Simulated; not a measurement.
**Ni2Si: one change and its effect**

System: Ni2Si (Pnma, 12 atoms in the cell).
Method of the first run: Kohn-Sham DFT of a periodic cell, PBE, built-in PAW, spin-polarised.

The structure derives from an entry of the Crystallography Open Database. Text and figures count atoms from 1; the logs count them from 0 in places.

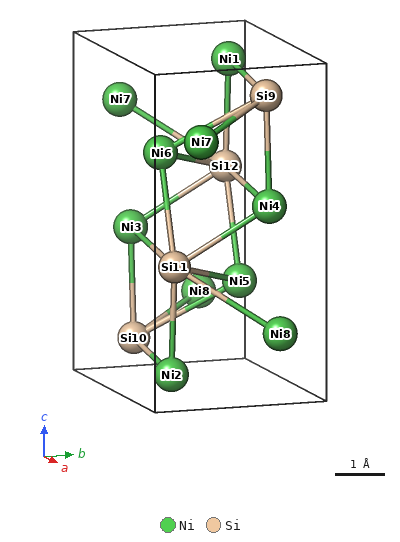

**Figure 1.** The structure as given in the input (ball-and-stick view of the cell of the calculation, seen slightly off an axis; atoms are numbered from 1 in the order of the input). An atom can appear more than once, as a periodic image.

**Input, the first run**
```yaml
crystal:
  lattice:
    - [4.99, 0.0, 0.0]
    - [0.0, 3.72, 0.0]
    - [0.0, 0.0, 7.03]
  atoms:
    - { symbol: Ni, position: [0.325, 0.75, 0.937], spin: 1.0 }
    - { symbol: Ni, position: [0.675, 0.25, 0.063], spin: 1.0 }
    - { symbol: Ni, position: [0.175, 0.25, 0.437], spin: 1.0 }
    - { symbol: Ni, position: [0.825, 0.75, 0.563], spin: 1.0 }
    - { symbol: Ni, position: [0.458, 0.75, 0.297], spin: 1.0 }
    - { symbol: Ni, position: [0.542, 0.25, 0.703], spin: 1.0 }
    - { symbol: Ni, position: [0.042, 0.25, 0.797], spin: 1.0 }
    - { symbol: Ni, position: [0.958, 0.75, 0.203], spin: 1.0 }
    - { symbol: Si, position: [0.786, 0.75, 0.886] }
    - { symbol: Si, position: [0.214, 0.25, 0.114] }
    - { symbol: Si, position: [0.714, 0.25, 0.386] }
    - { symbol: Si, position: [0.286, 0.75, 0.614] }
hamiltonian:
  xc: pbe
  pseudopotentials: { kind: paw }
magnetization:
  spin_polarized: true
kpoints:
  mp_grid: { grid: [6, 7, 4] }
scf:
  occupations: { method: fermi_dirac, width: 0.05 }
output:
  forces: true
  stress: true
  eigenvalues: true
relax:
  f_tol: 0.01
  max_steps: 40
  cell: { stress_tol: 0.05 }
```

Command:
```bash
dft run input.yaml --threads 4 --pin off --max-ram 11264MiB --backend cpu --events-out ev --progress --plain --runs-dir out
```

Hardware: 4 threads of Arm Neoverse V2, 24 GiB of memory available, shared host.

**Output, shortened to warnings, some set-up lines, iterations and results (the first run)**
```
WARN: the starting moments were not kept: the SCF closed with an absolute magnetisation of 1.3e-6 μB, where they sum to 8 μB in size (8 sites). That is at most 0.1 of that sum. Measured as dr2_m measures the in/out step, that magnetisation stands 4.7e-13 eV from none, at or under the dr2_threshold of 1.0e-7 eV: it is no larger than a step whose dr2_m would equal this threshold. The system may …
Basis set: ecut = 420 eV, 2559 PW (Γ), exchange–correlation on 72×50×96 points (8 copies of the dense FFT grid, shifted against one another)
Symmetry: 8 space group operations
k-points: 48 of 168
Initial density: superposition of atomic densities (chi_scale 0.1, normalization cell)
[...]
SCF iter   1: F=—  HF=-49254.551557 eV  |F-HF|=—  |Δ(HF+E_count)|=         —  Δρ=6.90e-2 (↑6.90e-2 ↓2.64e-2)  dr2=5.01e0  dr2_m=1.47e0  M=4.333 μB ∫|m|=5.506 μB  β_m=0.30  …
SCF iter   2: F=—  HF=-49254.397364 eV  |F-HF|=—  |Δ(HF+E_count)|=   1.54e-1  Δρ=5.47e-2 (↑2.75e-2 ↓5.47e-2)  dr2=1.21e0  dr2_m=1.77e0  M=3.454 μB ∫|m|=4.575 μB  β_m=0.35  …
SCF iter   3: F=—  HF=-49259.463955 eV  |F-HF|=—  |Δ(HF+E_count)|=    5.07e0  Δρ=5.19e-2 (↑2.47e-2 ↓5.19e-2)  dr2=1.21e0  dr2_m=1.62e0  M=2.868 μB ∫|m|=3.876 μB  β_m=0.23  …
SCF iter   4: F=—  HF=-49262.972033 eV  |F-HF|=—  |Δ(HF+E_count)|=    3.51e0  Δρ=4.26e-2 (↑2.60e-2 ↓4.26e-2)  dr2=6.67e-1  dr2_m=1.33e0  M=2.210 μB ∫|m|=3.118 μB  β_m=0.15  …
SCF iter   5: F=—  HF=-49264.743299 eV  |F-HF|=—  |Δ(HF+E_count)|=    1.77e0  Δρ=3.15e-2 (↑3.15e-2 ↓2.02e-2)  dr2=3.83e-1  dr2_m=6.92e-1  M=1.733 μB ∫|m|=2.414 μB  β_m=0.34  …
[... 53 lines ...]
SCF iter   7: F=—  HF=-49267.593001 eV  |F-HF|=—  |Δ(HF+E_count)|=  5.68e-10  Δρ=2.97e-7 (↑2.95e-7 ↓2.97e-7)  dr2=4.47e-10  dr2_m=3.21e-15  M=-0.000 μB ∫|m|=0.000 μB  …
SCF iter   8: F=—  HF=-49267.593001 eV  |F-HF|=—  |Δ(HF+E_count)|=  3.20e-10  Δρ=1.55e-7 (↑1.54e-7 ↓1.55e-7)  dr2=1.05e-10  dr2_m=2.22e-16  M=-0.000 μB ∫|m|=0.000 μB  …
SCF iter   9: F=-49267.593001 eV  HF=-49267.593001 eV  |F-HF|=2.91e-11  |Δ(HF+E_count)|=  2.47e-10  Δρ=6.15e-8 (↑6.15e-8 ↓6.14e-8)  dr2=1.59e-11  dr2_m=1.27e-18  M=-0.000 μB …
SCF 5 converged in 9 iterations: F = -49267.593001 eV  dr2 = 1.59e-11
relax step   5: F+E_penalty+E_count = -49267.59300143 eV  Δ(F+E_penalty+E_count) = -6.905e-4 eV  max|allowed force component| = 2.123e-3 eV/Å  Δτ_max = 0.0000 Å  P = +0.009 …
basis re-selected at this cell: Δ(F+E_penalty+E_count) = -6.905e-4 eV, ΔP = -0.003 GPa vs the last step (what re-selecting the basis moved, of the pressure what is left beyond the Pulay correction that the steps carried, after the strain that the cell walked since its last selection, with what the …
SCF converged after 9 iterations
Magnetization: -0.0000 μB (80.0000 up, 80.0000 down)
Absolute magnetization: 0.0000 μB (∫|ρ↑−ρ↓|, with the PAW one-centre terms)
Spin contamination: 0.0000 ħ² per cell (⟨S²⟩ above its minimum at these occupations)
Per-site moments (μB) at R_I (Å): [(-2.968207614394656e-11, 0.9528485786532336), (-2.9681707610970604e-11, 0.9528485786532337), (-2.968190109604954e-11, 0.9528485786532331), (-2.9681887413417585e-11, 0.9528485786532334), (-1.3427692206333497e-10, 0.968200181177996), (-1.3427698738067831e-10, …
Free energy (F): -49267.593001 eV
Harris-Foulkes:  -49267.593001 eV  (|F-HF|=2.91e-11)
Internal energy: -49267.540847 eV  (E = F + TS)
E sigma→0 (E₀):  -49267.566924 eV
Entropy (-TS):   -0.052154 eV (-4.346 meV/atom)
Fermi energy:    16.974848 eV
--- Per-component energies (eV) ---
  E_band       = -2329.584704
  E_kinetic    = 2455.002040
  E_local      = -31872.186896  (includes V_loc(G=0)·N_el)
  E_nonlocal   = 5197.381279
  E_hartree    = 13607.154169
  E_xc         = -910.747328
  E_vxc        = -1077.725952  (∫ρ·V_xc dr)
  E_paw        = -15106.871771  (= ΣΔE_a)
  E_vpaw       = -4246.368036  (= ΣTr[D̂ρ^β])
  E_aug_tail   = 0.004180  (compensation charges beyond the density's cutoff)
  E_ewald      = -22637.276521
  E_smearing   = -0.052154  (= −TS)
  E_closure    = -0.000000  (closes the sum)
  Σ components = -49267.593001   (vs F -49267.593001, Δ=0.00e0)
--- Forces (eV/Å), atoms counted from 1 ---
  atom   1  Ni    -0.00139814     0.00000000    -0.00121272
  atom   2  Ni     0.00139814     0.00000000     0.00121272
  atom   3  Ni     0.00139814     0.00000000    -0.00121272
  atom   4  Ni    -0.00139814     0.00000000     0.00121272
[...]
```

For the second run the input was changed thus:
```diff
-  xc: pbe
+  xc: rpbe
```

What does this change do to the results?

The total energies belong to different methods, so their difference says nothing on which is more stable or more accurate. The volume per atom goes from 11.05 to 11.31 Å³. The functional changes from PBE to RPBE. The SCF takes 75 iterations over all geometry steps against 53.

**Output, shortened to warnings, some set-up lines, iterations and results (the second run)**
```
WARN: the starting moments were not kept: the SCF closed with an absolute magnetisation of 1.4e-6 μB, where they sum to 8 μB in size (8 sites). That is at most 0.1 of that sum. Measured as dr2_m measures the in/out step, that magnetisation stands 5.8e-13 eV from none, at or under the dr2_threshold of 1.0e-7 eV: it is no larger than a step whose dr2_m would equal this threshold. The system may …
Basis set: ecut = 420 eV, 2559 PW (Γ), exchange–correlation on 72×50×96 points (8 copies of the dense FFT grid, shifted against one another)
Symmetry: 8 space group operations
k-points: 48 of 168
Initial density: superposition of atomic densities (chi_scale 0.1, normalization cell)
[...]
SCF iter   1: F=—  HF=-49306.305472 eV  |F-HF|=—  |Δ(HF+E_count)|=         —  Δρ=6.52e-2 (↑6.52e-2 ↓2.63e-2)  dr2=4.24e0  dr2_m=1.46e0  M=4.329 μB ∫|m|=5.521 μB  β_m=0.30  …
SCF iter   2: F=—  HF=-49306.707108 eV  |F-HF|=—  |Δ(HF+E_count)|=   4.02e-1  Δρ=5.44e-2 (↑2.74e-2 ↓5.44e-2)  dr2=1.22e0  dr2_m=1.74e0  M=3.469 μB ∫|m|=4.614 μB  β_m=0.37  …
SCF iter   3: F=—  HF=-49312.051102 eV  |F-HF|=—  |Δ(HF+E_count)|=    5.34e0  Δρ=5.12e-2 (↑2.45e-2 ↓5.12e-2)  dr2=1.21e0  dr2_m=1.57e0  M=2.833 μB ∫|m|=3.864 μB  β_m=0.23  …
SCF iter   4: F=—  HF=-49315.357987 eV  |F-HF|=—  |Δ(HF+E_count)|=    3.31e0  Δρ=4.21e-2 (↑2.55e-2 ↓4.21e-2)  dr2=6.73e-1  dr2_m=1.29e0  M=2.174 μB ∫|m|=3.104 μB  β_m=0.16  …
SCF iter   5: F=—  HF=-49317.036161 eV  |F-HF|=—  |Δ(HF+E_count)|=    1.68e0  Δρ=3.08e-2 (↑3.08e-2 ↓1.95e-2)  dr2=3.87e-1  dr2_m=6.51e-1  M=1.691 μB ∫|m|=2.375 μB  β_m=0.37  …
[... 79 lines ...]
SCF iter  10: F=—  HF=-49319.713737 eV  |F-HF|=—  |Δ(HF+E_count)|=  5.82e-11  Δρ=3.28e-7 (↑3.28e-7 ↓3.28e-7)  dr2=3.45e-10  dr2_m=4.90e-17  M=0.000 μB ∫|m|=0.000 μB  β_m=0.91 …
SCF iter  11: F=—  HF=-49319.713737 eV  |F-HF|=—  |Δ(HF+E_count)|=  8.73e-11  Δρ=1.58e-7 (↑1.58e-7 ↓1.58e-7)  dr2=6.43e-11  dr2_m=8.29e-18  M=0.000 μB ∫|m|=0.000 μB  β_m=0.81 …
SCF iter  12: F=-49319.713737 eV  HF=-49319.713737 eV  |F-HF|=0.00e0  |Δ(HF+E_count)|=  4.37e-11  Δρ=8.09e-8 (↑8.09e-8 ↓8.09e-8)  dr2=2.29e-11  dr2_m=1.42e-18  M=-0.000 μB …
SCF 7 converged in 12 iterations: F = -49319.713737 eV  dr2 = 2.29e-11
relax step   7: F+E_penalty+E_count = -49319.71373716 eV  Δ(F+E_penalty+E_count) = -1.899e-3 eV  max|allowed force component| = 8.435e-4 eV/Å  Δτ_max = 0.0000 Å  P = -0.013 …
basis re-selected at this cell: Δ(F+E_penalty+E_count) = -1.899e-3 eV, ΔP = -0.015 GPa vs the last step (what re-selecting the basis moved, of the pressure what is left beyond the Pulay correction that the steps carried, after the strain that the cell walked since its last selection, with what the …
SCF converged after 12 iterations
Magnetization: -0.0000 μB (80.0000 up, 80.0000 down)
Absolute magnetization: 0.0000 μB (∫|ρ↑−ρ↓|, with the PAW one-centre terms)
Spin contamination: 0.0000 ħ² per cell (⟨S²⟩ above its minimum at these occupations)
Per-site moments (μB) at R_I (Å): [(-1.5987082728018733e-10, 0.9577400908217331), (-1.598707825651505e-10, 0.9577400908217334), (-1.598711752145697e-10, 0.9577400908217331), (-1.5987110234048208e-10, 0.9577400908217328), (-2.36869091456146e-10, 0.9757408321591364), (-2.3686892292792595e-10, …
Free energy (F): -49319.713737 eV
Harris-Foulkes:  -49319.713737 eV  (|F-HF|=0.00e0)
Internal energy: -49319.660903 eV  (E = F + TS)
E sigma→0 (E₀):  -49319.687320 eV
Entropy (-TS):   -0.052834 eV (-4.403 meV/atom)
Fermi energy:    16.592244 eV
--- Per-component energies (eV) ---
  E_band       = -2384.068648
  E_kinetic    = 2446.418259
  E_local      = -32150.096232  (includes V_loc(G=0)·N_el)
  E_nonlocal   = 5194.947870
  E_hartree    = 13721.374098
  E_xc         = -907.978433
  E_vxc        = -1072.321050  (∫ρ·V_xc dr)
  E_paw        = -15161.978935  (= ΣΔE_a)
  E_vpaw       = -4245.769121  (= ΣTr[D̂ρ^β])
  E_aug_tail   = 0.004298  (compensation charges beyond the density's cutoff)
  E_ewald      = -22461.901132
  E_core_change = -0.450696  (= ΣΔE_core)
  E_smearing   = -0.052834  (= −TS)
  E_closure    = 0.000000  (closes the sum)
  Σ components = -49319.713737   (vs F -49319.713737, Δ=0.00e0)
--- Forces (eV/Å), atoms counted from 1 ---
[...]
```

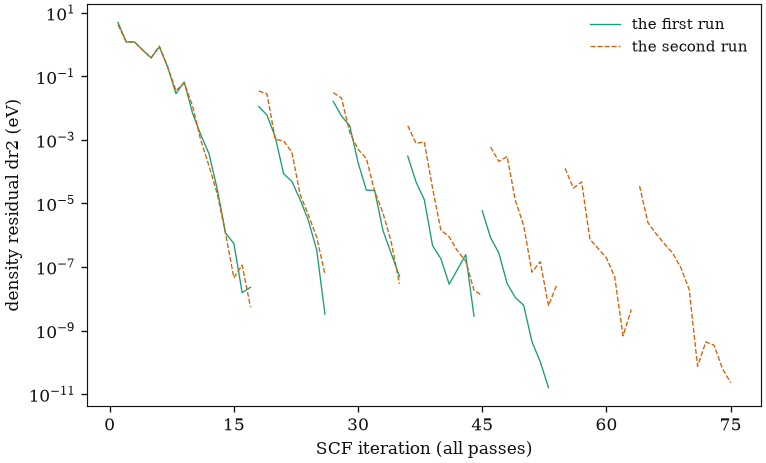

**Figure 2.** Convergence of the two runs: density residual dr2 against the SCF iteration. A break in a curve parts two SCF passes. The first run takes 53 iterations in all, and the second run takes 75.

**The two runs side by side**

| quantity | the first run | the second run |
| --- | --- | --- |
| outcome | converged | converged |
| free energy per atom (eV) | −4105.6328 | −4109.9761 |
| energy per atom, smearing taken to zero (eV) | −4105.6306 | −4109.9739 |
| gap on the mesh (eV) | 0.00 | 0.00 |
| net moment of the cell (μB) | 0.00 | 0.00 |
| absolute moment of the cell (μB) | 0.00 | 0.00 |
| pressure (GPa) | 0.01 | −0.01 |
| volume per atom (Å³) | 11.05 | 11.31 |
| largest force (eV/Å) | 0.003 | 0.001 |
| SCF iterations | 53 | 75 |
| irreducible k-points | 48 | 48 |
| wall time (shared host) | 2.4 min | 3.3 min |

For both runs: Warnings: starting moments were lost or changed. For the second run: Points of doubt noted for this run: forces on files of another functional.
